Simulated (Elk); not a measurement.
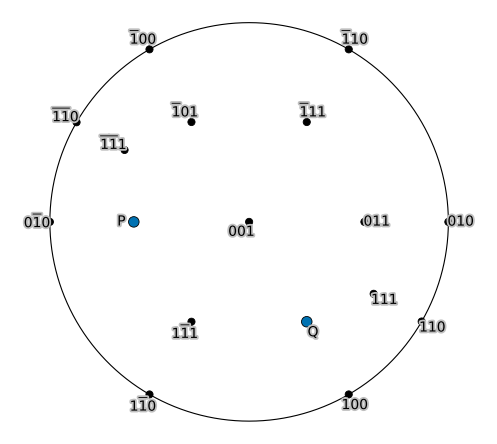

Crystal: NiS, the input geometry of an electronic-structure calculation (not necessarily at equilibrium). Stereographic projection of plane normals (upper hemisphere) centred on (0 0 1). Geometry calculated from the standardised cell; symmetry tolerance 0.002 Å.

a = 3.439 Å, b = 3.439 Å, c = 5.182 Å, α = 90.00°, β = 90.00°, γ = 120.00°.

> Index the poles marked P, Q.

P is (0 −1 1), in four indices (0 −1 1 1), 60.1° from the centre; Q is (1 0 1), in four indices (1 0 −1 1), 60.1° from the centre.

> What is the angle between the normals of (−1 0 1) and (1 −1 0), and what are their d_hkl = 1/|g|?

115.7°; d = 2.582 Å and 2.978 Å.

Time and hardware: the run behind this (4 atoms in its input) took 2.8 min of wall time on one thread (processor not recorded).
